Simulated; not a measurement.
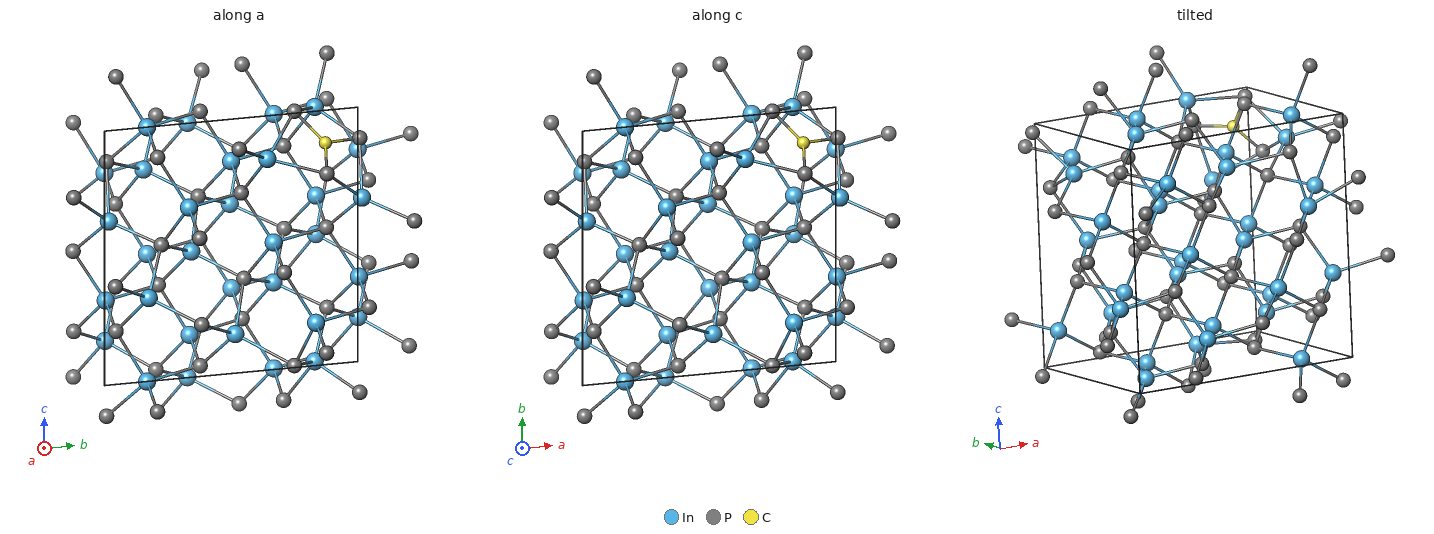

An orthographic ball-and-stick view of the structure, along the a axis, along the c axis and slightly off an axis. Atoms at the boundary of the simulation cell (the box) are drawn once for each face, edge or corner they touch. Some atoms of the next cells are drawn as well.

Caption:

This is In$_{24}$P$_{24}$C. It takes space group R3 (No. 146) on a rhombohedral (trigonal R) lattice. The cell comprises 1 formula unit: 24 In, 24 P, 1 C. Each In atom has four P around it. The coordination shell of C holds three P in a trigonal planar arrangement. By contacts within bonding range, the coordination numbers are P 4 to 5 (mean 4.1). The bonds build a three-dimensional framework.

The structure was taken from a structure listed in the Materials Project, repeated into a supercell with a point defect put in. The atoms were relaxed in a fixed cell with DFT PBE, scalar-relativistic, plane waves, PAW.
